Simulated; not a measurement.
## Run report: Hg, band-structure calculation

System: Hg (4 atoms in the cell).
Method: DFT PBE+D3(BJ), spin-orbit coupling, plane waves, PAW.

The structure derives from a Materials Project entry. Figures and captions count atoms from 1; the log counts them from 0 in places.

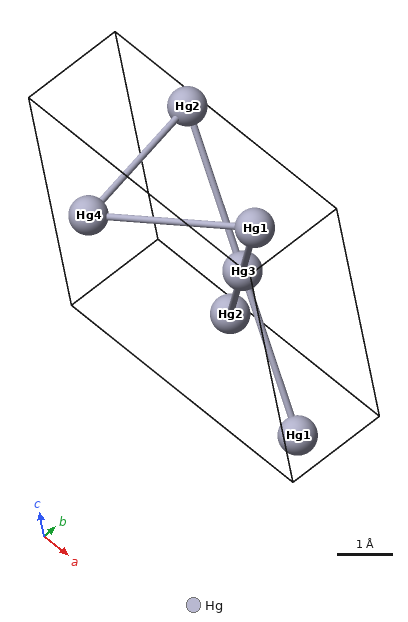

**Figure 1.** The structure (ball-and-stick view of the cell of the calculation, seen slightly off an axis; atoms are numbered from 1 in the order of the input).

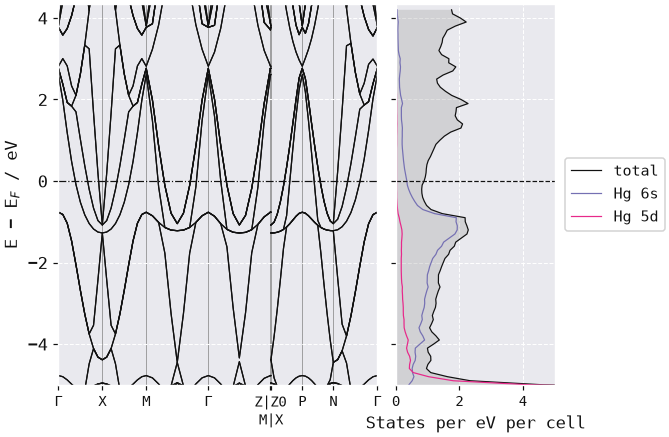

**Figure 2.** Band structure along Γ–X–M–Γ–Z|Z0–M|X–P–N–Γ and density of states (projected on Löwdin-orthogonalised atomic shells), with energies from the Fermi level. Bands cross the Fermi level: a metal at this level of theory.

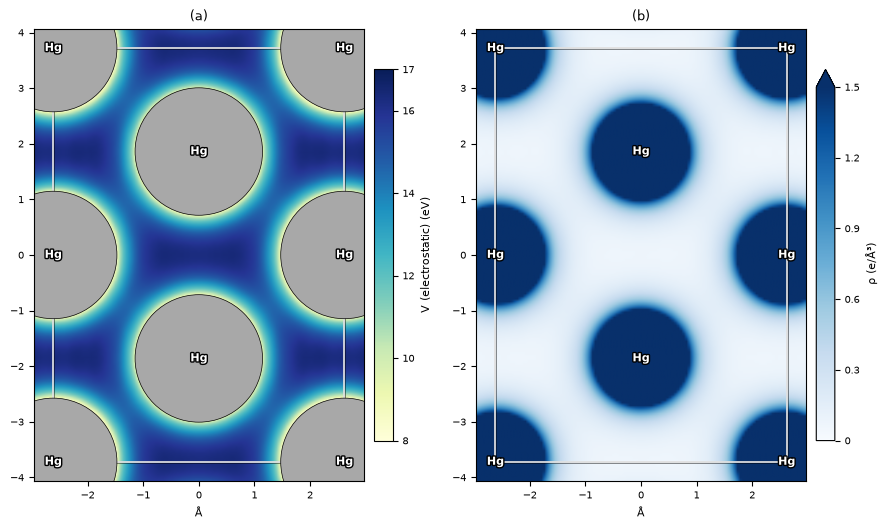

**Figure 3.** (a) electrostatic potential (local pseudopotential plus Hartree) felt by an electron; (b) valence electron density on the (110) plane of the calculation cell. Grey discs, where drawn, cover atomic cores. The section cuts through Hg sites. Hg–Hg (3.21 Å): ρ is about 0.15 e/Å³ halfway. Away from the nuclei the density in this plane falls to 0.07 e/Å³ at its lowest. Outside the cores the potential energy rises away from the atoms and is highest about 2.0 Å from the nearest atoms; outside the discs it spans about 7 eV, and its zero is arbitrary. The fields are those of the smooth PAW valence density.

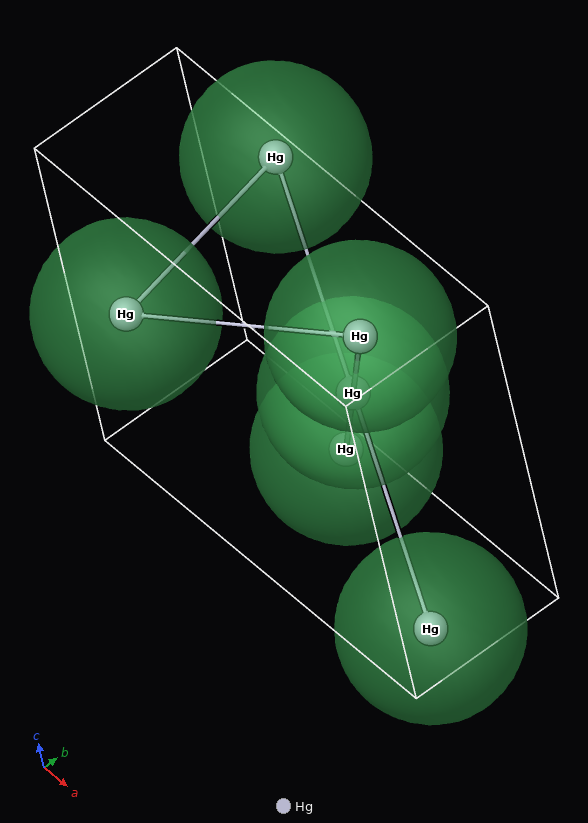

**Figure 4.** Isosurface of the valence electron density at 0.3 e/Å³ (green), seen slightly off an axis. Sticks mark near contacts. The outline is the calculation cell. At this value the density breaks into separate islands; it holds about 90 % of the electrons treated as valence (semicore included). It is pinched off along the Hg–Hg (3.21 Å) contacts. On the grid the lowest density along these lines, outside the cores, is 0.15 e/Å³ (Hg–Hg, 3.21 Å).

The input and output of the run follow.

**Input file**
```yaml
crystal:
  lattice:
    - [-2.6305010607, 2.6305010607, 3.6865552921]
    - [2.6305010607, -2.6305010607, 3.6865552921]
    - [2.6305010607, 2.6305010607, -3.6865552921]
  atoms:
    - { symbol: Hg, position: [0.875, 0.375, 1.0] }
    - { symbol: Hg, position: [0.375, 0.875, 0.0] }
    - { symbol: Hg, position: [0.625, 0.625, 0.5] }
    - { symbol: Hg, position: [0.125, 0.125, 0.5] }
basis:
  ecutwfc: 420
kpoints:
  mp_grid: { grid: [12, 12, 12] }
  band_path:
    path:
      - [[0.0, 0.0, 0.0], [-0.5, 0.5, 0.5], [-1.0, 1.0, 0.0], [0.0, 0.0, 0.0], [0.99102607, 0.99102607, -0.99102607]]
      - [[-0.99102607, 1.00897393, -0.00897393], [-1.0, 1.0, 0.0]]
      - [[-0.5, 0.5, 0.5], [0.0, 1.0, 0.0], [0.0, 1.0, -0.5], [0.0, 0.0, 0.0]]
    npoints: 10
hamiltonian:
  xc: pbe
  dispersion: d3bj
scf:
  occupations: { method: gaussian, width: 0.1 }
output:
  forces: true
  stress: true
  eigenvalues: true
  populations: true
  dos: { projected: true, de: 0.02 }
  bader: false
  write_density: true
  write_potential: true
  elf: true
  volumetric_format: npy
magnetization:
  noncollinear: true
  spin_orbit: true
```

Launch command:
```bash
dft run input.yaml --threads 1 --pin off --max-ram 2560MiB --backend cpu --events-out ev --progress --plain --runs-dir out
```

**What the program printed**
```
Engine: dft, x86_64-unknown-linux-gnu
Pseudopotentials: kind: paw_fr
Pseudopotential: Hg, paw_fr, valence charge 20, recommended cutoff 420 eV (normal), Hg.paw#standard-fr
Functional definition: PBE
  parameter kappa = 0.804
  parameter beta = 0.06672455060314922
  exchange = pbe_x(kappa = kappa, mu = beta*pi^2/3)
  correlation = pbe_c(beta = beta)
non-collinear run that drives no moment, with spin-orbit: no starting moment large enough to seed its density (crystal.atoms[].spin), no starting occupations that ask for one, no magnetisation constraint and no magnetic field, so the semilocal B_xc is pinned to zero
Crystal: 4 atoms, lattice volume = 102.037 Å³
Basis set: ecut = 420 eV, 1981 PW (Γ), exchange–correlation on 72×72×72 points (8 copies of the dense FFT grid, shifted against one another)
Bands: 96, of which v1, the nominal top of the filled ones, is band 80 counted from 1 (79 counted from 0)
Symmetry: 64 space group operations + 64 with time reversal
Magnetic group: BNS 139.532 (UNI 1192), of the structure as read, at distance tolerance 4.7e-5 Å
k-points: 163 of 1728
Projection manifold: j_resolved (fully-relativistic pseudo-atomic orbitals)
Non-local potential: Hg, projectors of the file, l = 0: 3, l = 1: 4, l = 2: 4, l = 3: 2
PAW form: soft (Blöchl's): semilocal exchange-correlation on the pseudo side does not see the compensation charge
PAW one-centre angular grid: Hg, 590 points (default); XC on 64 Gauss nodes
Initial density: superposition of atomic densities (chi_scale 0.1, normalization cell)
Initial wavefunctions: pseudopotential atomic-orbital guess
Functional: x = pbe(κ = 0.804, μ = 0.2195149727645171), c = pbe(β = 0.06672455060314922)
SCF iter   1: F=—  HF=-55417.824873 eV  |F-HF|=—  |Δ(HF+E_count)|=         —  Δρ=1.73e-2  dr2=4.04e-1  dr2_m=0.00e0 (ungated)  ethr=3.10e-3  |M|=0.00e0 ∫|m|=0.00e0 μB  |m|>n=0.0e0 m-floor=0.0e0 τ_xc=0.0e0  β_m=0.30  ⟨swp⟩=6.2  Hψ=32373  notcnv=0  defer=302
preconditioner: auto → Kerker (q_TF=auto, 2.620 Å⁻¹)  [metal: Δε(μ)=0.007 eV  Ē_g=10.539 eV  σ=0.100 eV  W_gap=0.04  n_scr=26 (ndim 8)  ℏωp=25.5 eV  f_vac=0.000  D(μ)=1.21/eV (n_scr^D=0)]
spin=Noncollinear: Kerker preconditioning applied to the charge; magnetization (m_x, m_y, m_z) channels mix plain (no charge-response kernel on spin).
SCF iter   2: F=—  HF=-55417.776872 eV  |F-HF|=—  |Δ(HF+E_count)|=   4.80e-2  Δρ=1.33e-2  dr2=2.48e-1  dr2_m=0.00e0 (ungated)  ethr=5.04e-4  |M|=0.00e0 ∫|m|=0.00e0 μB  |m|>n=0.0e0 m-floor=0.0e0 τ_xc=0.0e0  β_m=0.65  ⟨swp⟩=1.0  Hψ=9128  notcnv=0  defer=532
SCF iter   3: F=—  HF=-55417.716023 eV  |F-HF|=—  |Δ(HF+E_count)|=   6.08e-2  Δρ=4.41e-3  dr2=1.18e-2  dr2_m=0.00e0 (ungated)  ethr=3.10e-4  |M|=0.00e0 ∫|m|=0.00e0 μB  |m|>n=0.0e0 m-floor=0.0e0 τ_xc=0.0e0  β_m=0.82  ⟨swp⟩=2.0  Hψ=11461  notcnv=0  defer=532
SCF iter   4: F=—  HF=-55417.720372 eV  |F-HF|=—  |Δ(HF+E_count)|=   4.35e-3  Δρ=2.33e-3  dr2=7.91e-3  dr2_m=0.00e0 (ungated)  ethr=1.47e-5  |M|=0.00e0 ∫|m|=0.00e0 μB  |m|>n=0.0e0 m-floor=0.0e0 τ_xc=0.0e0  β_m=0.81  ⟨swp⟩=2.0  Hψ=15008  notcnv=0  defer=1570
SCF iter   5: F=—  HF=-55417.718931 eV  |F-HF|=—  |Δ(HF+E_count)|=   1.44e-3  Δρ=8.85e-4  dr2=1.18e-3  dr2_m=0.00e0 (ungated)  ethr=9.89e-6  |M|=0.00e0 ∫|m|=0.00e0 μB  |m|>n=0.0e0 m-floor=0.0e0 τ_xc=0.0e0  β_m=0.84  ⟨swp⟩=2.1  Hψ=9858  notcnv=0  defer=1570
SCF iter   6: F=—  HF=-55417.718747 eV  |F-HF|=—  |Δ(HF+E_count)|=   1.84e-4  Δρ=1.53e-4  dr2=3.47e-5  dr2_m=0.00e0 (ungated)  ethr=1.47e-6  |M|=0.00e0 ∫|m|=0.00e0 μB  |m|>n=0.0e0 m-floor=0.0e0 τ_xc=0.0e0  β_m=0.92  ⟨swp⟩=2.3  Hψ=10616  notcnv=0  defer=1570
SCF iter   7: F=—  HF=-55417.718636 eV  |F-HF|=—  |Δ(HF+E_count)|=   1.11e-4  Δρ=3.11e-5  dr2=1.38e-6  dr2_m=0.00e0 (ungated)  ethr=4.34e-8  |M|=0.00e0 ∫|m|=0.00e0 μB  |m|>n=0.0e0 m-floor=0.0e0 τ_xc=0.0e0  β_m=0.96  ⟨swp⟩=2.0  Hψ=10891  notcnv=0  defer=1570
SCF iter   8: F=-55417.718636 eV  HF=-55417.718636 eV  |F-HF|=1.91e-9  |Δ(HF+E_count)|=   3.29e-7  Δρ=2.30e-6  dr2=3.86e-9  dr2_m=0.00e0 (ungated)  ethr=1.25e-10  |M|=0.00e0 ∫|m|=0.00e0 μB  |m|>n=0.0e0 m-floor=0.0e0 τ_xc=0.0e0  ⟨swp⟩=10.9  Hψ=53709  notcnv=0
SCF 1 converged in 8 iterations: F = -55417.718636 eV  dr2 = 3.86e-9
  greatest PAW one-centre occupation: 1.000 electrons in one spin orbital (limit 2), on the Hg atom at site 3 (counted from 0), in its partial waves of l = 0
NSCF: frozen V_eff on 83 k-points
SCF converged after 8 iterations
Magnetization: |M| = 0.0000 μB,  M = (+0.0000, +0.0000, +0.0000) μB
Absolute magnetization: 0.0000 μB (∫|m|)
  site 0: m = (+0.0000, +0.0000, +0.0000) μB, |m| = 0.0000 μB  (R = 1.32 Å)
  site 1: m = (+0.0000, +0.0000, +0.0000) μB, |m| = 0.0000 μB  (R = 1.32 Å)
  site 2: m = (+0.0000, +0.0000, +0.0000) μB, |m| = 0.0000 μB  (R = 1.32 Å)
  site 3: m = (+0.0000, +0.0000, +0.0000) μB, |m| = 0.0000 μB  (R = 1.32 Å)
Free energy (F): -55417.718636 eV
Harris-Foulkes:  -55417.718636 eV  (|F-HF|=1.91e-9)
Internal energy: -55417.712831 eV  (E = F + TS)
E sigma→0 (E₀):  -55417.715734 eV
Entropy (-TS):   -0.005804 eV (-1.451 meV/atom)
Fermi energy:    13.253162 eV
--- Per-component energies (eV) ---
  E_band       = -1677.025900
  E_kinetic    = 2420.519309
  E_local      = -10425.609588  (includes V_loc(G=0)·N_el)
  E_nonlocal   = 228.279747
  E_hartree    = 4448.368144
  E_xc         = -884.246580
  E_vxc        = -1052.366173  (∫ρ·V_xc dr)
  E_paw        = -39900.001019  (= ΣΔE_a)
  E_vpaw       = -1744.594626  (= ΣTr[D̂ρ^β])
  E_aug_tail   = 0.003578  (compensation charges beyond the density's cutoff)
  E_ewald      = -11303.383227
  E_disp       = -1.643196  (pairwise vdW)
  E_smearing   = -0.005804  (= −TS)
  E_closure    = 0.000000  (closes the sum)
  Σ components = -55417.718636   (vs F -55417.718636, Δ=0.00e0)
--- Forces (eV/Å), atoms counted from 1 ---
  atom   1  Hg     0.00000000     0.00000000    -0.00000000
  atom   2  Hg     0.00000000    -0.00000000    -0.00000000
  atom   3  Hg     0.00000000     0.00000000     0.00000000
  atom   4  Hg     0.00000000     0.00000000    -0.00000000
  max |Σ_I F_I| component: 2.29e-29 eV/Å
--- Stress (GPa, compression-positive) ---
       -1.056257       0.000000       0.000000
       -0.000000      -1.056257       0.000000
        0.000000       0.000000      -1.129560
  P = ⅓ Tr σ = -1.0807 GPa (-10.807 kbar)
--- Band table (eV; the first three rows and the last of 163) ---
  k-point 0: bands = ["-101.0169", "-101.0169", "-101.0161", "-101.0161", "-101.0161", "-101.0161", "-101.0154", "-101.0154", "-63.0969", "-63.0969", "-63.0934", "-63.0934", "-63.0934", "-63.0934", "-63.0887", "-63.0887", "-44.8377", "-44.8377", "-44.8374", "-44.8374", "-44.8251", "-44.8251", "-44.8251", "-44.8251", "-44.8248", "-44.8248", "-44.8248", "-44.8248", "-44.8063", "-44.8063", "-44.8061", "-44.8061", "4.9500", "4.9500", "5.4607", "5.4607", "5.4634", "5.4634", "5.6166", "5.6166", "5.6223", "5.6223", "5.6876", "5.6876", "5.6876", "5.6876", "5.6885", "5.6885", "5.6885", "5.6885", "7.0986", "7.0986", "7.0986", "7.0986", "7.1816", "7.1816", "7.6725", "7.6725", "7.6771", "7.6771", "7.7385", "7.7385", "7.7541", "7.7541", "7.7697", "7.7697", "7.7697", "7.7697", "7.7792", "7.7792", "7.7792", "7.7792", "8.4801", "8.4801", "12.4871", "12.4871", "12.4871", "12.4871", "15.8649", "15.8649", "16.0187", "16.0187", "16.0187", "16.0187", "16.0669", "16.0669", "17.0229", "17.0229", "17.0229", "17.0229", "17.0586", "17.0586", "17.0586", "17.0586", "17.5883", "17.5883"]
  k-point 1: bands = ["-101.0169", "-101.0169", "-101.0161", "-101.0161", "-101.0161", "-101.0161", "-101.0154", "-101.0154", "-63.0968", "-63.0968", "-63.0934", "-63.0934", "-63.0934", "-63.0934", "-63.0888", "-63.0888", "-44.8373", "-44.8373", "-44.8369", "-44.8369", "-44.8279", "-44.8279", "-44.8279", "-44.8279", "-44.8220", "-44.8220", "-44.8220", "-44.8220", "-44.8068", "-44.8068", "-44.8067", "-44.8067", "5.0374", "5.0374", "5.4743", "5.4743", "5.4860", "5.4860", "5.6231", "5.6231", "5.6284", "5.6284", "5.6469", "5.6469", "5.6469", "5.6469", "5.7041", "5.7041", "5.7041", "5.7041", "7.1287", "7.1287", "7.1287", "7.1287", "7.1928", "7.1928", "7.6466", "7.6466", "7.6570", "7.6570", "7.6746", "7.6746", "7.6746", "7.6746", "7.7258", "7.7258", "7.7595", "7.7595", "7.8566", "7.8566", "7.8566", "7.8566", "8.4407", "8.4407", "12.4245", "12.4245", "12.4245", "12.4245", "14.9825", "14.9825", "15.4260", "15.4260", "15.4260", "15.4260", "16.4108", "16.4108", "17.0018", "17.0018", "17.0018", "17.0018", "17.8319", "17.8319", "18.0390", "18.0390", "18.0390", "18.0390"]
  k-point 2: bands = ["-101.0168", "-101.0168", "-101.0161", "-101.0161", "-101.0161", "-101.0161", "-101.0155", "-101.0155", "-63.0964", "-63.0964", "-63.0933", "-63.0933", "-63.0933", "-63.0933", "-63.0892", "-63.0892", "-44.8361", "-44.8361", "-44.8353", "-44.8353", "-44.8305", "-44.8305", "-44.8305", "-44.8305", "-44.8190", "-44.8190", "-44.8190", "-44.8190", "-44.8088", "-44.8088", "-44.8082", "-44.8082", "5.2892", "5.2892", "5.5112", "5.5112", "5.5474", "5.5474", "5.6010", "5.6010", "5.6010", "5.6010", "5.6429", "5.6429", "5.6515", "5.6515", "5.6754", "5.6754", "5.6754", "5.6754", "7.2144", "7.2144", "7.2144", "7.2144", "7.2268", "7.2268", "7.5690", "7.5690", "7.5690", "7.5690", "7.5715", "7.5715", "7.6099", "7.6099", "7.6843", "7.6843", "7.7827", "7.7827", "7.9270", "7.9270", "7.9270", "7.9270", "8.3324", "8.3324", "12.2913", "12.2913", "12.2913", "12.2913", "13.6635", "13.6635", "14.4780", "14.4780", "14.4780", "14.4780", "16.8523", "16.8523", "17.7463", "17.7463", "17.7463", "17.7463", "18.2708", "18.2708", "18.6464", "18.6464", "19.2579", "19.2579"]
  k-point 162: bands = ["-101.0161", "-101.0161", "-101.0161", "-101.0161", "-101.0161", "-101.0161", "-101.0161", "-101.0161", "-63.0932", "-63.0932", "-63.0932", "-63.0932", "-63.0930", "-63.0930", "-63.0930", "-63.0930", "-44.8355", "-44.8355", "-44.8355", "-44.8355", "-44.8244", "-44.8244", "-44.8244", "-44.8244", "-44.8217", "-44.8217", "-44.8217", "-44.8217", "-44.8122", "-44.8122", "-44.8122", "-44.8122", "5.3965", "5.3965", "5.3965", "5.3965", "5.5310", "5.5310", "5.5310", "5.5310", "5.7004", "5.7004", "5.7004", "5.7004", "5.7204", "5.7204", "5.7204", "5.7204", "7.1890", "7.1890", "7.1890", "7.1890", "7.3365", "7.3365", "7.3365", "7.3365", "7.4224", "7.4224", "7.4224", "7.4224", "7.5133", "7.5133", "7.5133", "7.5133", "7.6662", "7.6662", "7.6662", "7.6662", "8.2961", "8.2961", "8.2961", "8.2961", "8.8668", "8.8668", "8.8668", "8.8668", "11.9781", "11.9781", "11.9781", "11.9781", "12.1740", "12.1740", "12.1740", "12.1740", "19.9663", "19.9663", "19.9663", "19.9663", "21.2858", "21.2858", "21.2858", "21.2858", "21.9961", "21.9961", "21.9961", "21.9961"]
--- Löwdin populations: 4 sites ---
  site symbol       q [e]
     0     Hg     19.7690
     1     Hg     19.7690
     2     Hg     19.7690
     3     Hg     19.7690
  spilling = 0.011552 (of n_electrons = 80.000000)
```

**File populations.tsv**
```
# site	symbol	l	j	q
# orbitals = lowdin
# n_electrons = 80.000000
# spilling = 0.011552
0	Hg	0_5S	0.5	1.999617
0	Hg	0_6S	0.5	1.796460
0	Hg	1_5P	0.5	1.999951
0	Hg	1_5P	1.5	3.999855
0	Hg	2_5D	1.5	3.993893
0	Hg	2_5D	2.5	5.979189
1	Hg	0_5S	0.5	1.999617
1	Hg	0_6S	0.5	1.796460
1	Hg	1_5P	0.5	1.999951
1	Hg	1_5P	1.5	3.999855
1	Hg	2_5D	1.5	3.993893
1	Hg	2_5D	2.5	5.979189
2	Hg	0_5S	0.5	1.999617
2	Hg	0_6S	0.5	1.796460
2	Hg	1_5P	0.5	1.999951
2	Hg	1_5P	1.5	3.999855
2	Hg	2_5D	1.5	3.993893
2	Hg	2_5D	2.5	5.979189
3	Hg	0_5S	0.5	1.999617
3	Hg	0_6S	0.5	1.796460
3	Hg	1_5P	0.5	1.999951
3	Hg	1_5P	1.5	3.999855
3	Hg	2_5D	1.5	3.993893
3	Hg	2_5D	2.5	5.979189
```

**Summary**

| quantity | value |
| --- | --- |
| outcome | converged |
| space group (tolerance 0.01 Å) | I4/mmm (139) |
| electrons treated | 80 |
| free energy | −55417.7186 eV |
| Fermi energy | 13.253 eV |
| gap on the k-point mesh | none (metallic) |
| net moment of the cell | 0.00 μB |
| integrated absolute moment | 0.00 μB |
| pressure | −1.08 GPa |
| largest force (length of the vector) | under 0.001 eV/Å |
| hardware | 1 thread of Intel Xeon (Emerald Rapids), 12 GiB of memory available, shared host |
| wall time | 4.7 min |
| peak memory | 2 GiB |
